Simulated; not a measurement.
System: K₂Se, space group Fm-3m (No. 225).

Input of the run:
```
crystal:
  lattice:
    - [0.0, 3.838, 3.838]
    - [3.838, 0.0, 3.838]
    - [3.838, 3.838, 0.0]
  atoms:
    - { symbol: Se, position: [0.0, 0.0, 0.0] }
    - { symbol: K, position: [0.75, 0.75, 0.75] }
    - { symbol: K, position: [0.25, 0.25, 0.25] }
hamiltonian:
  xc: pbe
  pseudopotentials: { kind: paw }
kpoints:
  mp_grid: { grid: [6, 6, 6] }
scf:
  occupations: { method: fixed }
phonons:
  method: dfpt
  dielectric: true
  rigid_motions: translations
```

Run as:
```bash
dft run input.yaml --threads 2 --pin off --max-ram 5632MiB --backend cpu --events-out ev --progress --plain --runs-dir out
```

Method: Born effective charges by linear response at the zone centre, in units of the proton charge, Cartesian axes of the given cell; plane-wave DFT, no spin polarisation. Level: PBE.

```csv
setting,value
k mesh,6×6×6
occupations,fixed
potentials,built-in PAW
wave cutoff,420 eV
density cutoff,1680 eV
program settings,"xc grid level 2, xc grid task dfpt_response"
```

What does the calculation give for the mean Born effective charge of each atom? The cases: Se; K 1; K 2.

The largest in size is that of Se, −1.92 e, and the charges add up to 0.00 e. The charges are isotropic.

```tsv
atom	mean Born effective charge (e)
Se	-1.919
K 1	0.960
K 2	0.960
```

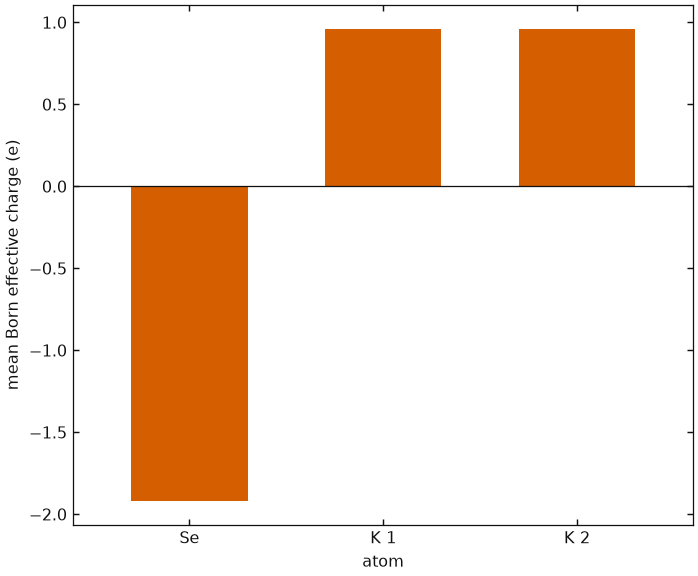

Timing: the PBE phonon run behind this took 60 s of wall time on 2 threads of Intel Xeon Platinum 8375C (Ice Lake), with a peak memory of 0.84 GiB. The host was shared, and the program was a development build.
